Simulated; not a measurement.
GdCBr

Input

```
crystal:
  lattice:
    - [3.54511161, -1.93163529, 0.0]
    - [3.54511161, 1.93163529, 0.0]
    - [-1.79887315, 0.0, 10.18413979]
  atoms:
    - { symbol: Br, position: [0.79970188, 0.79970188, 0.33109909] }
    - { symbol: Br, position: [0.20029812, 0.20029812, 0.66890091] }
    - { symbol: C, position: [0.08769033, 0.08769033, 0.0360961] }
    - { symbol: C, position: [0.91230967, 0.91230967, 0.9639039] }
    - { symbol: Gd, position: [0.40986294, 0.40986294, 0.14524752], spin: 7.41 }
    - { symbol: Gd, position: [0.59013706, 0.59013706, 0.85475248], spin: 7.41 }
basis:
  ecutwfc: 420
kpoints:
  mp_grid: { grid: [10, 10, 4] }
hamiltonian:
  xc: pbesol
scf:
  occupations: { method: gaussian, width: 0.05 }
  lower_state_search: "off"
output:
  forces: true
  stress: true
  eigenvalues: true
  populations: true
  hubbard: { sites: [{ species: Gd, l: f }] }
  write_density: true
  write_potential: true
  elf: true
  volumetric_format: npy
magnetization:
  spin_polarized: true
relax:
  adjacent_minimum: "off"
  f_tol: 0.005
  max_steps: 80
  cell: { stress_tol: 0.05 }
```

Run with:

```sh
dft run input.yaml --threads 8 --pin off --max-ram 14336MiB --backend cpu --events-out ev --progress --plain --runs-dir out
```

Below, planes, directions and counts refer to the conventional cell (a = 6.99 Å, b = 3.80 Å, c = 10.24 Å, α = 90.00°, β = 99.46°, γ = 90.00°).

The fields are those of the run's last geometry, not of the input's.

Space group C2/m; a structure from a database of computed crystals, not necessarily the ambient phase; spin-polarised.

The calculation used DFT PBEsol, scalar-relativistic, plane waves, PAW.

In a PAW calculation such maps are meaningful between the atoms, not at the nuclei.

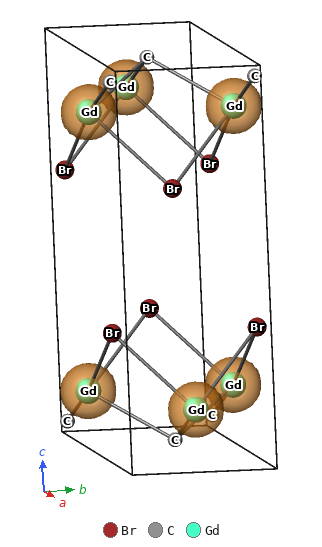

Figure 1. Isosurface of the magnetisation density (up minus down) at +1 e/Å³ (orange), seen slightly off an axis. Sticks mark near contacts.

Describe the spin distribution.

The spin density sits on Gd: +6.8 μB (×4) in one cell of 12 atoms: parallel moments (a ferromagnetic arrangement) in this solution. The cell of the calculation (6 atoms) carries 13.8 μB of net spin moment.

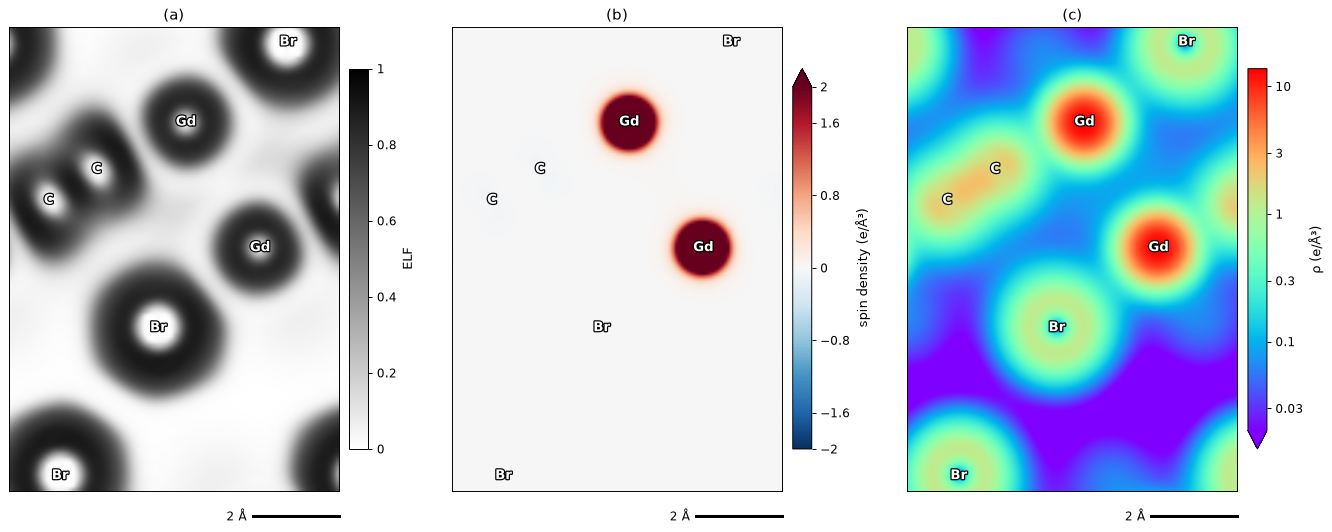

Figure 2. (a) electron localisation function; (b) magnetisation density (up minus down); (c) valence charge density (pseudo) on the (010) plane of the conventional cell.

What do the fields say about this system?

Atoms in the plane: Br, C and Gd. C–C (1.33 Å): ρ at the midpoint is about 2.3 e/Å³; the ELF peaks at about 0.90 between the atoms. Gd–C (2.35 Å): ρ at the midpoint is about 0.51 e/Å³; the ELF peaks at about 0.90 in the valence shell of C, 0.7 Å from its nucleus, and drops to about 0.20 between the two atoms (no localised pair shows between them). Gd–Br (3.02 Å): ρ at the midpoint is about 0.2 e/Å³; the ELF is about 0.20 at the midpoint; no localised pair shows between them. Between the atoms the lowest density in this plane is 0.004 e/Å³. The features right at Gd lie inside the PAW spheres, where the map follows smoothed inner orbitals and isn't to be read closely.

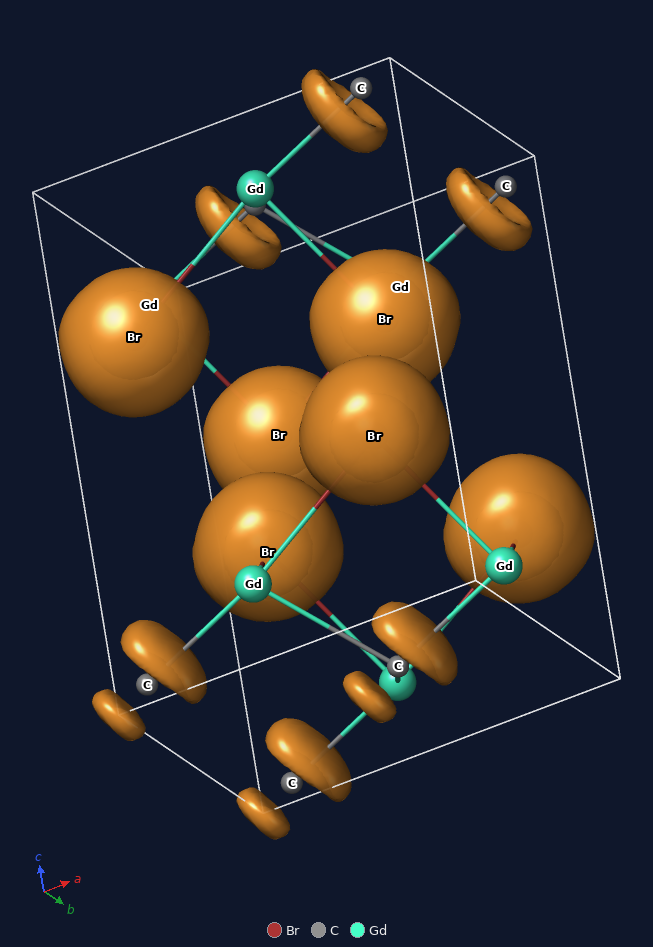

Figure 3. Isosurface of the ELF at 0.8 (orange), seen at an oblique angle. Only the valence region is drawn (cores and ρ < 0.01 e/Å³ removed). Sticks mark near contacts.

What do the ELF domains correspond to?

The surface consists of two regions between bonded C–C atoms, four lobes of the valence shell of C pointing towards Gd and four regions wrapped around Br (the valence shell of each), counted in one cell of 12 atoms. Regions shared between cells count once.

Metal or insulator at this level of theory?

It has no gap at the Fermi level in this calculation; for some compounds with open d or f shells that is a failure of the functional, or of the magnetic order tried, and not a property.

The PBEsol cell relaxation behind this (6 atoms in its input) took 69 s of wall time on 8 threads of Intel Xeon 6975P-C (Granite Rapids), with a peak memory of 1.4 GiB. The host was shared, so the time is rough. The program was a development build.
